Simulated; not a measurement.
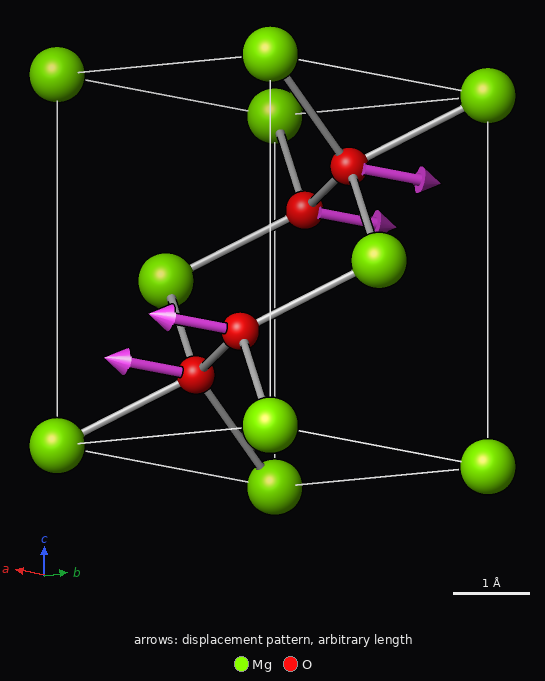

One vibrational mode of crystalline MgO2 at the zone centre of a doubled cell. The pink arrows are the displacements of the atoms (eigenvector over the root of the mass), of arbitrary overall length and sign. Style: ball-and-stick. Shown: the cell of the calculation, from a free direction.

All numbers below come from DFT PBEsol, scalar-relativistic, plane waves, PAW. Set-up: plane-wave cutoff 420 eV; k-point mesh 10 × 10 × 6; occupations gaussian; smearing width 0.05 eV; no spin polarisation.

Frequencies are those without the non-analytic (LO–TO) term.

**Give the character and frequency of this mode.**

This is a non-degenerate mode at 36.4 meV, level 4 of 13, counted from below (the three translations aside). The Mg atoms stay at rest; all motion is along a of the drawn cell; atoms of one kind move against one another, with no net shift of their sublattice. It changes sign from one half of the doubled cell to the other: it belongs to the zone boundary, q = (0, 0, 1/2) in the reciprocal vectors of the undoubled cell.

Cost: the PBEsol phonon run behind this needed 85 s on 2 threads of Intel Xeon Platinum 8488C (Sapphire Rapids), with a peak memory of 0.81 GiB. The command was `dft run input.yaml --threads 2 --pin off --max-ram 5120MiB --backend cpu --events-out ev --progress --plain --runs-dir out`. The host was shared, so the time is rough. The program was a development build.
